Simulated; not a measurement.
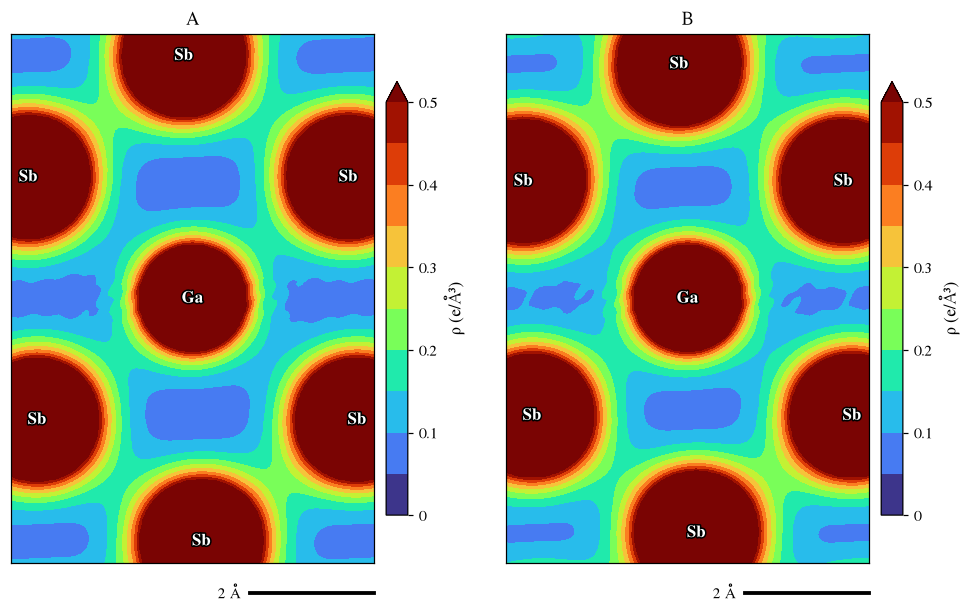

GaSb$_{3}$. The valence pseudo-density of two cells that differ in size and shape, on the (11̄0) plane of each (indices in the axes of the calculation cell), at one length scale and on one colour scale: A has 26.0 Å³ an atom and B 25.1.

Level of theory: DFT PBEsol, scalar-relativistic, plane waves, PAW.

In a PAW calculation such maps are meaningful between the atoms, not at the nuclei.

The larger cell:

```cif
data_structure
_symmetry_space_group_name_H-M 'P 1'
_symmetry_Int_Tables_number 1
_cell_length_a 5.3504
_cell_length_b 5.2122
_cell_length_c 5.1581
_cell_angle_alpha 62.118
_cell_angle_beta 62.920
_cell_angle_gamma 58.445
_cell_volume 104.03
loop_
_atom_site_label
_atom_site_type_symbol
_atom_site_fract_x
_atom_site_fract_y
_atom_site_fract_z
_atom_site_occupancy
Ga1 Ga 0.00000 0.00000 0.00000 1
Sb1 Sb 0.25000 0.25000 0.25000 1
Sb2 Sb 0.75000 0.75000 0.75000 1
Sb3 Sb 0.50000 0.50000 0.50000 1
```

The smaller cell: a = 5.254 Å, b = 5.115 Å, c = 5.158 Å, α = 61.51°, β = 62.35°, γ = 59.65°.

**What does the compression do to the bonding and the properties?**

From the larger cell to the smaller, the shortest Ga–Sb contact goes from 3.18 to 3.14 Å, and the density at its midpoint from 0.17 to 0.18 e/Å³; Sb–Sb goes from 3.18 to 3.14 Å, and the density at its midpoint from 0.21 to 0.23 e/Å³; the pressure goes from −3.2 to −1.7 GPa.

PAW datasets: the set soft_1.

Of two timed runs behind this (PBEsol single point; inputs of 4 atoms), the shorter needed 71 s of wall time and the longer 72 s, on 2 threads of Arm Neoverse N1. Launch command: `dft run input.yaml --threads 2 --pin off --max-ram 4096MiB --backend cpu --events-out ev --progress --plain --runs-dir out`. The hosts were shared, so the times are rough. The program was a development build.
